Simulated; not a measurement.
Here is a crystal structure:

```cif
data_structure
_symmetry_space_group_name_H-M 'P -3 m 1'
_symmetry_Int_Tables_number 164
_cell_length_a 3.1532
_cell_length_b 3.1532
_cell_length_c 5.0100
_cell_angle_alpha 90.000
_cell_angle_beta 90.000
_cell_angle_gamma 120.000
_cell_volume 43.14
loop_
_atom_site_label
_atom_site_type_symbol
_atom_site_symmetry_multiplicity
_atom_site_Wyckoff_symbol
_atom_site_fract_x
_atom_site_fract_y
_atom_site_fract_z
_atom_site_occupancy
Ta1 Ta 2 d 0.33333 0.66667 0.25096 1
C1 C 1 a 0.00000 0.00000 0.00000 1
```

**Interpret the file: composition, symmetry and coordination.**

Chemical formula Ta$_{2}$C. It takes space group P-3m1 (No. 164) on a primitive hexagonal lattice. Atoms per cell: 3 (2 Ta, 1 C). With all contacts inside bonding distance counted, the coordination numbers are Ta 15 and C 6.

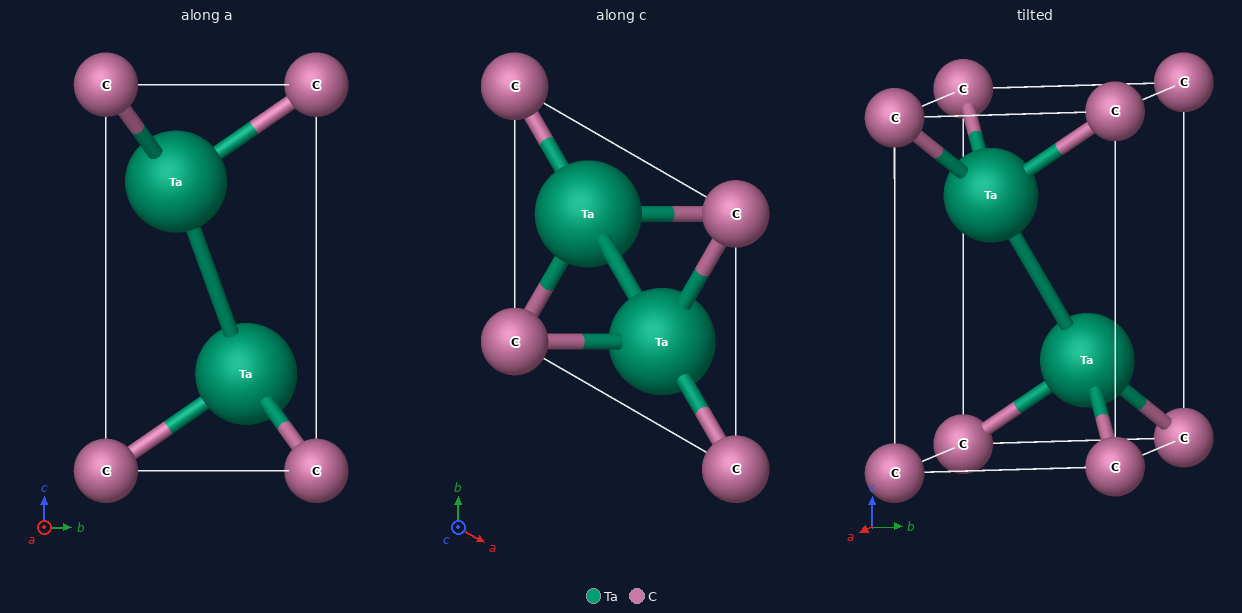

We look at a ball-and-stick model of the crystal along the a axis, along the c axis and slightly off an axis. One conventional unit cell is framed, with atoms on its boundary repeated.

The structure was taken from a structure based on an entry of the Crystallography Open Database. It was relaxed at fixed volume with DFT PBE, scalar-relativistic, plane waves, PAW.

At this level of theory the cell isn't at rest (stretched, at -7 GPa), so its distances can differ from those at equilibrium, the more so the softer the solid.

The PBE fixed-volume relaxation behind this (3 atoms in its input) took 81 s (wall time) on one thread of Arm Neoverse V1, with a peak memory of 0.47 GiB. Command: `dft run input.yaml --threads 1 --pin off --max-ram 2560MiB --backend cpu --events-out ev --progress --plain --runs-dir out`. The host was shared, so the time is rough. The program was a development build.
